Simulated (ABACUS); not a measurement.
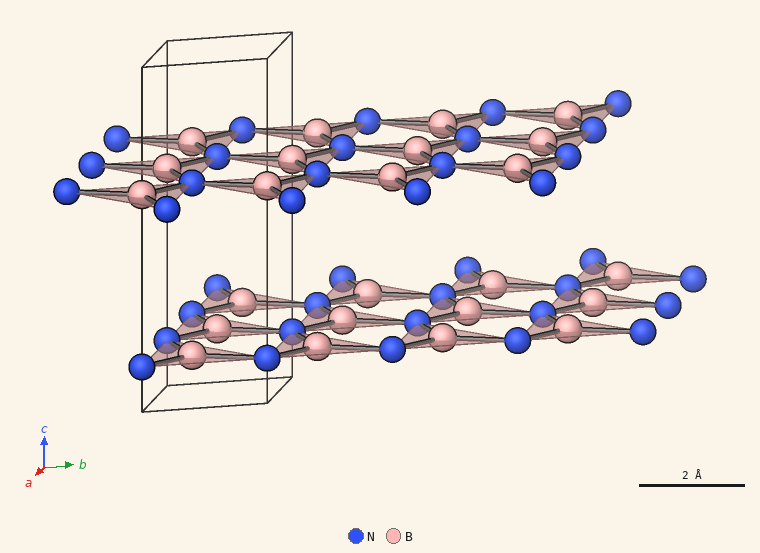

The structure (polyhedral view of the cell of the calculation, repeated 3 × 4 × 1, seen slightly off an axis; polyhedra are completed across the faces of the cell).

**Single-point calculation at one volume of an equation of state, with input and output: BN (part 1 of 2)**

BN (P6₃/mmc, 4 atoms in the cell), computed with Kohn-Sham DFT of a periodic cell, PBE, PseudoDojo NC SR 0.4.1 PBE standard, no spin polarisation (ABACUS 3.10.1).

The structure derives from an entry of the Crystallography Open Database. It belongs to a series of runs on one base structure; here: volume scaled by 1.06.

Output
```
ABACUS v3.10.1

               Atomic-orbital Based Ab-initio Computation at UStc

 ------------------------------------------------------------------------------------

 READING GENERAL INFORMATION
                           global_out_dir = OUT.BN/
                           global_in_card = INPUT
                               pseudo_dir = ./
                              orbital_dir =
                                    DSIZE = 4
                                    GSIZE = 1

 READING UNITCELL INFORMATION
                                    ntype = 2
                  lattice constant (Bohr) = 1.88973
              lattice constant (Angstrom) = 1

 READING ATOM TYPE 1
                               atom label = N
                      L=0, number of zeta = 1
                      L=1, number of zeta = 1
                      L=2, number of zeta = 1
             number of atom for this type = 2

 READING ATOM TYPE 2
                               atom label = B
                      L=0, number of zeta = 1
                      L=1, number of zeta = 1
                      L=2, number of zeta = 1
             number of atom for this type = 2

                        TOTAL ATOM NUMBER = 4
DIRECT COORDINATES
    atom                   x                   y                   z     mag                  vx                  vy                  vz
taud_N1            0.6666666667        0.3333333333        0.2500000000  0.0000        0.0000000000        0.0000000000        0.0000000000
taud_N2            0.3333333333        0.6666666667        0.7500000000  0.0000        0.0000000000        0.0000000000        0.0000000000
taud_B1            0.6666666667        0.3333333333        0.7500000000  0.0000        0.0000000000        0.0000000000        0.0000000000
taud_B2            0.3333333333        0.6666666667        0.2500000000  0.0000        0.0000000000        0.0000000000        0.0000000000

                          Volume (Bohr^3) = 256.56
                             Volume (A^3) = 38.0182

 Lattice vectors: (Cartesian coordinate: in unit of a_0)
             +2.54724                  +0                  +0
             -1.27362            +2.20597                  +0
                   +0                  +0            +6.76584
 Reciprocal vectors: (Cartesian coordinate: in unit of 2 pi/a_0)
            +0.392582           +0.226657                  -0
                   -0           +0.453315                  -0
                   +0                  -0           +0.147801
 The esolver type has been set to : ksdft_pw

                PAO radial cut off (Bohr) = 10

 Read in pseudopotential file is N.upf
                     pseudopotential type = NC
          exchange-correlation functional = PBE
                 nonlocal core correction = 1
                        valence electrons = 5
                                     lmax = 1
                           number of zeta = 2
                     number of projectors = 4
                           L of projector = 0
                           L of projector = 0
                           L of projector = 1
                           L of projector = 1
                PAO radial cut off (Bohr) = 10

 Read in pseudopotential file is B.upf
                     pseudopotential type = NC
          exchange-correlation functional = PBE
                 nonlocal core correction = 1
                        valence electrons = 3
                                     lmax = 1
                           number of zeta = 2
                     number of projectors = 4
                           L of projector = 0
                           L of projector = 0
                           L of projector = 1
                           L of projector = 1
     initial pseudo atomic orbital number = 16

 SETUP THE ELECTRONS NUMBER
             electron number of element N = 5
       total electron number of element N = 10
             electron number of element B = 3
       total electron number of element B = 6
            AUTOSET number of electrons:  = 16
                           occupied bands = 8
                                   NBANDS = 12
                                   NLOCAL = 36

 SETUP THE PLANE WAVE BASIS
 energy cutoff for charge/potential (unit:Ry) = 336
            fft grid for charge/potential = [ 30, 30, 75 ]
                        fft grid division = [ 1, 1, 1 ]
        big fft grid for charge/potential = [ 30, 30, 75 ]
                                     nbxx = 67500
                                     nrxx = 67500

 SETUP PLANE WAVES FOR CHARGE/POTENTIAL
                    number of plane waves = 26673
                         number of sticks = 535

 PARALLEL PW FOR CHARGE/POTENTIAL
     PROC   COLUMNS(POT)             PW
        1            535          26673
 --------------- sum -------------------
        1            535          26673
                            number of |g| = 1366
                                  max |g| = 30.3904
                                  min |g| = 0

----------- Double Check Mixing Parameters Begin ------------
mixing_type: broyden
mixing_beta: 0.7
mixing_gg0: 1
mixing_gg0_min: 0.1
mixing_ndim: 8
----------- Double Check Mixing Parameters End ------------

 LATTICE VECTORS: (CARTESIAN COORDINATE: IN UNIT OF A0)
             +2.54724                  +0                  +0
             -1.27362            +2.20597                  +0
                   +0                  +0            +6.76584
                       right hand lattice = 1
                                   NORM_A = 2.54724
                                   NORM_B = 2.54724
                                   NORM_C = 6.76584
                           ALPHA (DEGREE) = 90
                           BETA  (DEGREE) = 90
                           GAMMA (DEGREE) = 120

 The lattice vectors have been changed (STRU_SIMPLE.cif)

(for optimal symmetric configuration:)
                             BRAVAIS TYPE = 4
                     BRAVAIS LATTICE NAME = 04. Hexagonal cell
                                    ibrav = 4
                                    IBRAV = 4
                                  BRAVAIS = HEXAGONAL CELL
                       LATTICE CONSTANT A = 2.54724
                                C/A RATIO = 2.65615
Original cell was already a primitive cell.
                        ROTATION MATRICES = 24
              PURE POINT GROUP OPERATIONS = 12
                   SPACE GROUP OPERATIONS = 24
                                       C2 = 3
                                       C3 = 2
                                       C4 = 0
                                       C6 = 0
                                       S1 = 3
                                       S3 = 0
                                       S4 = 0
                                       S6 = 2
                              POINT GROUP = D_3d
                                       C2 = 7
                                       C3 = 2
                                       C4 = 0
                                       C6 = 2
                                       S1 = 7
                                       S3 = 2
                                       S4 = 0
                                       S6 = 2
               POINT GROUP IN SPACE GROUP = D_6h

 SETUP K-POINTS
                                    nspin = 1
                   Input type of k points = Monkhorst-Pack(Gamma)
                                   nkstot = 576
                       right hand lattice = 1
(for reciprocal lattice: )
                             BRAVAIS TYPE = 4
                     BRAVAIS LATTICE NAME = 04. Hexagonal cell
                                    ibrav = 4
                       right hand lattice = 1
(for k-lattice: )
                             BRAVAIS TYPE = 4
                     BRAVAIS LATTICE NAME = 04. Hexagonal cell
                                    ibrav = 4
                       right hand lattice = 1
                        ROTATION MATRICES = 24
                               nkstot_ibz = 57
K-POINTS REDUCTION ACCORDING TO SYMMETRY
     IBZ    DIRECT_X    DIRECT_Y    DIRECT_Z  WEIGHT  ibz2bz
       1  0.00000000  0.00000000  0.00000000  0.0017       0
       2 -0.08333333  0.08333333  0.00000000  0.0104       1
       3 -0.16666667  0.16666667  0.00000000  0.0104       2
       4 -0.25000000  0.25000000  0.00000000  0.0104       3
       5 -0.33333333  0.33333333  0.00000000  0.0104       4
       6 -0.41666667  0.41666667  0.00000000  0.0104       5
       7  0.50000000  0.50000000  0.00000000  0.0052       6
       8 -0.08333333  0.16666667  0.00000000  0.0104      13
       9 -0.16666667  0.25000000  0.00000000  0.0208      14
      10 -0.25000000  0.33333333  0.00000000  0.0208      15
      11 -0.33333333  0.41666667  0.00000000  0.0208      16
      12  0.50000000  0.41666667  0.00000000  0.0208      17
      13 -0.16666667  0.33333333  0.00000000  0.0104      26
      14 -0.25000000  0.41666667  0.00000000  0.0208      27
      15  0.50000000  0.33333333  0.00000000  0.0208      28
      16  0.41666667  0.41666667  0.00000000  0.0104      29
      17  0.50000000  0.25000000  0.00000000  0.0104      39
      18  0.41666667  0.33333333  0.00000000  0.0208      40
      19  0.33333333  0.33333333  0.00000000  0.0035      52
      20  0.00000000  0.00000000  0.25000000  0.0035     144
      21 -0.08333333  0.08333333  0.25000000  0.0208     145
      22 -0.16666667  0.16666667  0.25000000  0.0208     146
      23 -0.25000000  0.25000000  0.25000000  0.0208     147
      24 -0.33333333  0.33333333  0.25000000  0.0208     148
      25 -0.41666667  0.41666667  0.25000000  0.0208     149
      26  0.50000000  0.50000000  0.25000000  0.0104     150
      27 -0.08333333  0.16666667  0.25000000  0.0208     157
      28 -0.16666667  0.25000000  0.25000000  0.0417     158
      29 -0.25000000  0.33333333  0.25000000  0.0417     159
      30 -0.33333333  0.41666667  0.25000000  0.0417     160
[... 27 further k points ...]

                               nkstot now = 57
[... K-POINTS DIRECT COORDINATES: 57 rows ...]

           k-point number in this process = 15
       minimum distributed K point number = 14
[... stars of the k points ...]

[... K-POINTS CARTESIAN COORDINATES: 15 rows ...]

[... K-POINTS DIRECT COORDINATES: 15 rows ...]

 SETUP PLANE WAVES FOR WAVE FUNCTIONS
     energy cutoff for wavefunc (unit:Ry) = 84
              fft grid for wave functions = [ 30, 30, 75 ]
                    number of plane waves = 4939
                         number of sticks = 169

 PARALLEL PW FOR WAVE FUNCTIONS
     PROC   COLUMNS(POT)             PW
        1            169           4939
 --------------- sum -------------------
        1            169           4939

 SETUP NONLOCAL PSEUDOPOTENTIALS IN PLANE WAVE BASIS
 N non-local projectors:
 projector 1 L=0
 projector 2 L=0
 projector 3 L=1
 projector 4 L=1
 B non-local projectors:
 projector 1 L=0
 projector 2 L=0
 projector 3 L=1
 projector 4 L=1
      TOTAL NUMBER OF NONLOCAL PROJECTORS = 32

 Init Non-Local PseudoPotential table :
 Init Non-Local-Pseudopotential done.

                                     npwx = 3354

 Make real space PAO into reciprocal space.
       max mesh points in Pseudopotential = 1001
     dq(describe PAO in reciprocal space) = 0.01
                                    max q = 1104

 number of pseudo atomic orbitals for N is 2
WARNING: norm of atomic wavefunction # 2 of atomic type N is 0.999999, renormalized

 number of pseudo atomic orbitals for B is 2
WARNING: norm of atomic wavefunction # 2 of atomic type B is 0.999877, renormalized

 -------------------------------------------
 SELF-CONSISTENT
 -------------------------------------------
                                 init_chg = atomic
```

Launch command: `OMP_NUM_THREADS=1 mpirun -np 4 abacus > log`.
